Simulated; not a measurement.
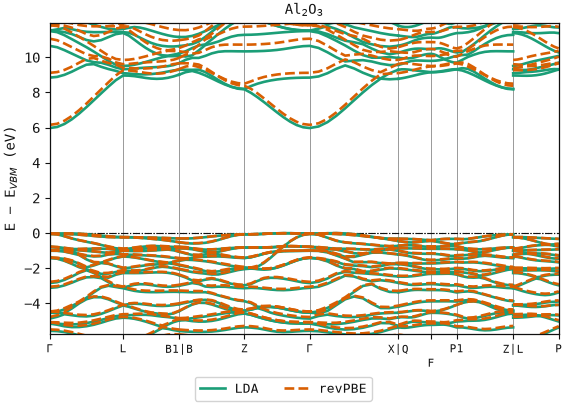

Band structures of Al2O3, space group R-3, 10 atoms in the primitive cell (a = 4.798 Å, c = 13.388 Å (hexagonal axes)), by two methods on the same cell. Each is counted from its own valence-band top.

How do the methods compare?

LDA gives a gap of 5.98 eV along the path and revPBE gives a gap of 6.16 eV along the path. Over the top 3 filled bands the two differ by 0.01 eV on average.

Settings. LDA: built-in PAW, no spin polarisation, no spin-orbit coupling, 7×7×7 k mesh, 420 eV cutoff, Fermi-Dirac smearing of 0.05 eV. revPBE: built-in PAW, no spin polarisation, no spin-orbit coupling, 5×5×5 k mesh, 420 eV cutoff, Fermi-Dirac smearing of 0.05 eV.

In reduced coordinates of the cell that was run, L is (0.5, 0, 0), B1 is (0.5, 0.231, −0.231), B is (0.769, 0.5, 0.231), Z is (0.5, 0.5, 0.5), X is (0.365, 0, −0.365), Q is (0.635, 0.365, 0), F is (0.5, 0.5, 0), P1 is (0.635, 0.635, 0.231) and P is (0.769, 0.365, 0.365). Bands are joined in order of energy. The cell is at 12 GPa in revPBE and −4 GPa in LDA. The PAW data sets were made with another functional. LDA, GGA and most meta-GGA functionals understate gaps. The usual form of Al2O3 is corundum.

Wall times with 10 atoms in the input: revPBE band structure, 4.3 s; LDA band structure, 5.3 s. They ran on 4 threads of Arm Neoverse V2. The times give a sense of scale, and aren't a controlled comparison. The hosts were shared with other jobs. The program was a development build.
